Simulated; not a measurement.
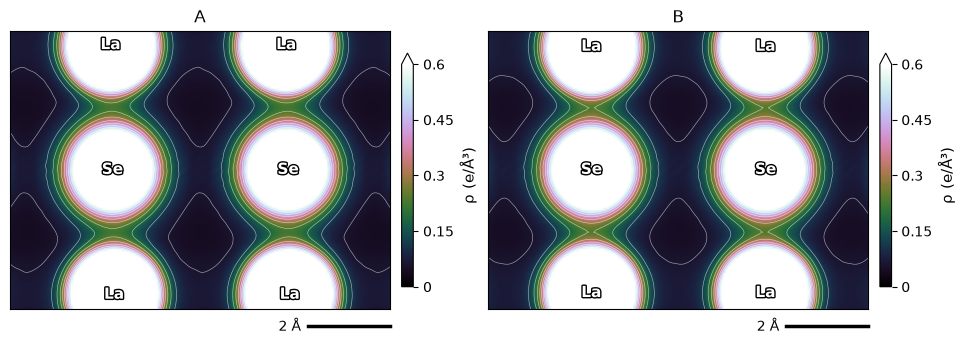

LaSe. The valence pseudo-density of two cells that differ in size and shape, on the (101̄) plane of each (indices in the axes of the calculation cell), at one length scale and on one colour scale; one has 26.5 and the other 27.7 Å³ an atom.

Level of theory: DFT, PBEsol, PAW with the program's default frozen-core files, scalar-relativistic.

In a PAW calculation such maps are meaningful between the atoms, not at the nuclei.

The larger cell:

```
CELL_PARAMETERS angstrom
-0.03024 3.00888 3.00888
3.00888 -0.03024 3.00888
3.00888 3.00888 -0.03024
ATOMIC_POSITIONS crystal
La 0.00000 0.00000 0.00000
Se 0.50000 0.50000 0.50000
```

The smaller cell: a = 4.219 Å, b = 4.219 Å, c = 4.219 Å, α = 60.00°, β = 60.00°, γ = 60.00°.

Question: Which is the denser cell? Describe the effect of the change.

Answer: Panel B is the smaller cell, by 4 % in volume. From the larger cell to the smaller, the shortest La–Se contact goes from 3.02 to 2.98 Å, and the density at its midpoint from 0.23 to 0.24 e/Å³; the pressure goes from −1.0 to 2.2 GPa.

Run times: of two timed runs behind this (inputs of 2 atoms), the shorter took 2.7 s of wall time and the longer 3.2 s, on one thread of Intel Xeon 6975P-C (Granite Rapids). The hosts were shared, and the program was a development build.
